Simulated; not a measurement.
The calculation's input:

```
crystal:
  lattice:
    - [3.0273125769, -3.1983243109, 0.0]
    - [3.0273125769, 3.1983243109, 0.0]
    - [0.0, 0.0, 6.5642674766]
  atoms:
    - { symbol: H, position: [0.3261521819, 0.6738478181, 0.5414995083] }
    - { symbol: H, position: [0.3261521819, 0.6738478181, 0.9585004917] }
    - { symbol: H, position: [0.6738478181, 0.3261521819, 0.0414995083] }
    - { symbol: H, position: [0.6738478181, 0.3261521819, 0.4585004917] }
    - { symbol: C, position: [0.3465066148, 0.6534933852, 0.25] }
    - { symbol: C, position: [0.6534933852, 0.3465066148, 0.75] }
    - { symbol: O, position: [0.5433626821, 0.4566373179, 0.25] }
    - { symbol: O, position: [0.4566373179, 0.5433626821, 0.75] }
    - { symbol: O, position: [0.2331897309, 0.7668102691, 0.4159347158] }
    - { symbol: O, position: [0.2331897309, 0.7668102691, 0.0840652842] }
    - { symbol: O, position: [0.7668102691, 0.2331897309, 0.9159347158] }
    - { symbol: O, position: [0.7668102691, 0.2331897309, 0.5840652842] }
basis:
  ecutwfc: 500
kpoints:
  mp_grid: { grid: [6, 6, 4] }
hamiltonian:
  xc: r2scan
  dispersion: d3bj
scf:
  occupations: { method: gaussian, width: 0.02 }
output:
  forces: true
  stress: true
  eigenvalues: true
  write_density: true
  write_potential: true
  elf: true
  volumetric_format: npy
relax:
  adjacent_minimum: "off"
  f_tol: 0.02
  max_steps: 50
  cell: { stress_tol: 0.03 }
```

Command:

```sh
dft run input.yaml --threads 2 --pin off --max-ram 5120MiB --backend cpu --events-out ev --progress --plain --runs-dir out
```

Below, planes, directions and counts refer to the conventional cell (a = 5.73 Å, b = 6.24 Å, c = 6.56 Å, α = 90.00°, β = 90.00°, γ = 90.00°).

The fields are those of the relaxed geometry.

Space group Cmcm; a cell that goes back to a database of computed crystals (as listed there, or changed since), not necessarily the ambient phase.

Method: DFT r2SCAN+D3(BJ), scalar-relativistic, plane waves, PAW.

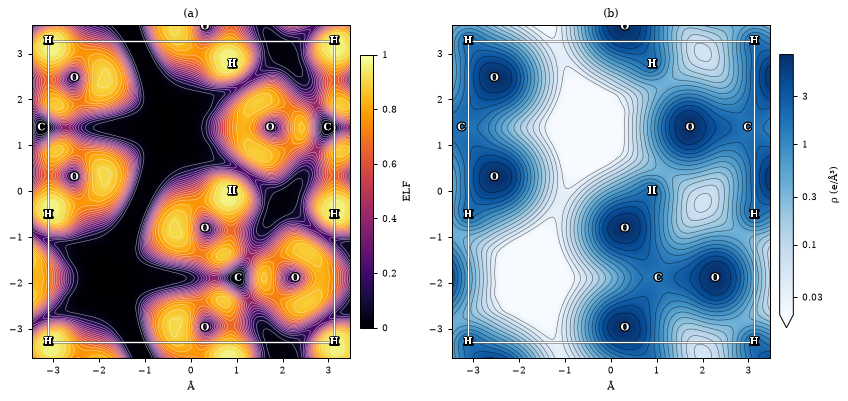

H2CO3. (a) ELF; (b) valence charge density (pseudo) on the (100) plane of the conventional cell.

Core electrons are frozen (PAW), and the valence fields are smoothed inside the atomic spheres.

Q: What does the map show?

A:
- The section cuts through H, C and O sites.
- O–H (1.00 Å): ρ is about 3.7 e/Å³ halfway; the ELF climbs to about 0.95 towards the hydrogen, as it does in any bond to H: a covalent bond by its length.
- C–O (1.25 Å): ρ is about 3.1 e/Å³ halfway; the ELF peaks at about 0.85 between the atoms (inside overlapping PAW spheres, so only a guide): a shared but strongly polarised pair.
- C–O (1.30 Å): ρ at the midpoint is about 2.8 e/Å³; the ELF peaks at about 0.90 between the atoms; a shared but strongly polarised pair.
- Between the atoms the lowest density in this plane is 0.003 e/Å³.
- The ELF also peaks beside O, away from the bonds: lone-pair regions.

The r2SCAN+D3(BJ) cell relaxation behind this (12 atoms in its input) took 2.3 min on 2 threads of Arm Neoverse V1, with a peak memory of 0.75 GiB. The host was shared with other jobs. The program was a development build.
